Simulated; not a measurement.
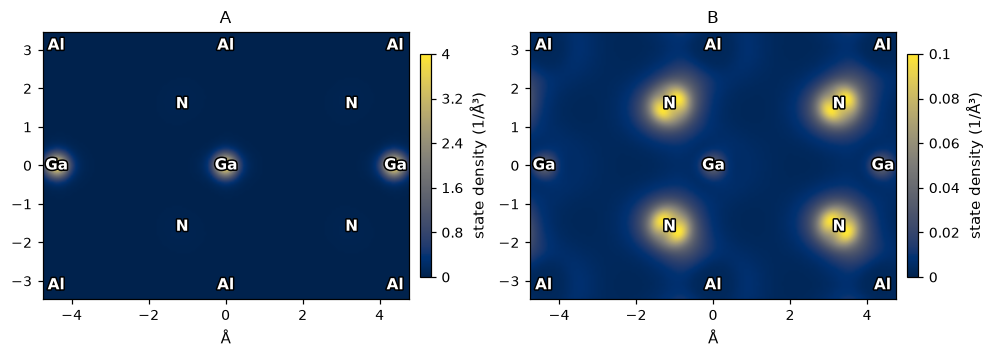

Al3GaN4: densities of the states in two energy windows, on the (110) plane of the conventional cell.

Space group P-43m; the calculation finds a residual pressure of about 5 GPa at this fixed cell. The cell comes from a database of computed structures, not from a measurement.

Level of theory: DFT PBE, scalar-relativistic, plane waves, PAW.

In a PAW calculation such maps are meaningful between the atoms, not at the nuclei.

Question: The windows, about the valence-band maximum, are −12.7 to −11.6 eV and −4.4 to −2.2 eV. Which panel shows which?

Answer: Panel A: −12.7 to −11.6 eV, a separate group of bands, mainly Ga 3d (70 %) and N 2s (20 %).
Panel B: −4.4 to −2.2 eV, the middle third of the upper valence band, mainly N 2p (70 %) and Al 3p (10 %).
The characters are Löwdin shares on a minimal set of atomic orbitals.

Cost: of two timed runs behind this (inputs of 8 atoms), the shorter took 6.2 s of wall time and the longer 95 s, on 2 threads of Arm Neoverse N1. The hosts were shared, so the times are rough. The program was a development build.
